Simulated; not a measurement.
```xyz
8
Lattice="2.9305 2.9305 0.0000 -2.9305 2.9305 0.0000 0.0000 0.0000 11.9720" Properties=species:S:1:pos:R:3 pbc="T T T"
In    0.0000    0.0000   10.9893
In    0.0000    2.9305    2.1978
In    0.0000    0.0000    5.1283
In    0.0000    2.9305    8.0588
P     1.4652    1.4652    3.6631
P    -1.4652    1.4652    6.5936
P     1.4652    1.4652    9.5241
P    -1.4652    1.4652    0.7326
```

Space group Pmm2; not relaxed (largest force 1.3 eV/Å).

Method: DFT r2SCAN, scalar-relativistic, plane waves, PAW.

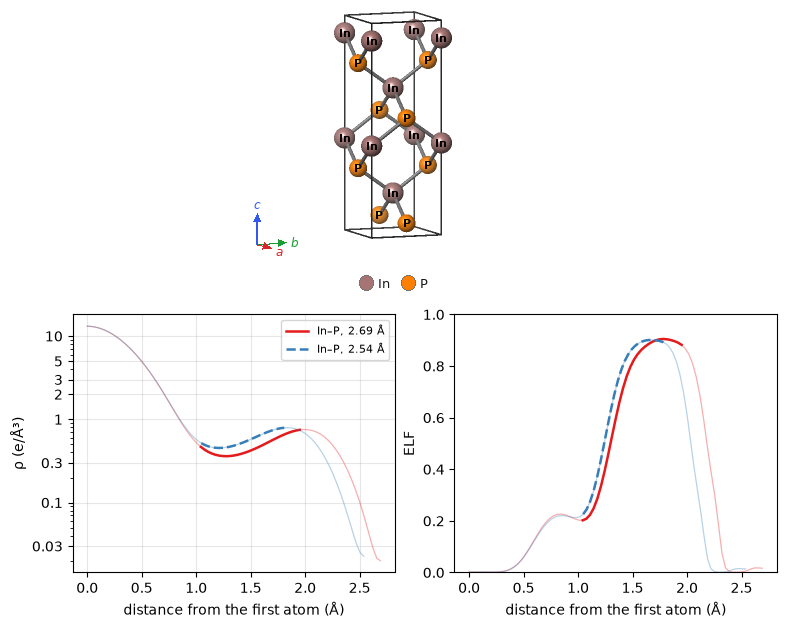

InP. Valence electron density and electron localisation function along straight lines between neighbouring atoms. Thin, pale parts lie inside the atomic spheres. The structure is drawn too.

In a PAW calculation such maps are meaningful between the atoms, not at the nuclei.

**What can be read from the curves?**

In–P (2.69 Å): ρ is about 0.37 e/Å³ halfway; the ELF peaks at about 0.90 in the valence shell of P, 0.9 Å from its nucleus, and is about 0.60 at the midpoint.
In–P (2.54 Å): ρ is about 0.46 e/Å³ halfway; the ELF peaks at about 0.90 in the valence shell of P, 0.9 Å from its nucleus, and is about 0.55 at the midpoint.

Run time: the r2SCAN single point behind this (8 atoms in its input) took 32 s on 2 threads of virtual AMD Turin (Zen 5), with a peak memory of 0.89 GiB. Launch command: `dft run input.yaml --threads 2 --pin off --max-ram 5120MiB --backend cpu --events-out ev --progress --plain --runs-dir out`. The host was shared, and the program was a development build.
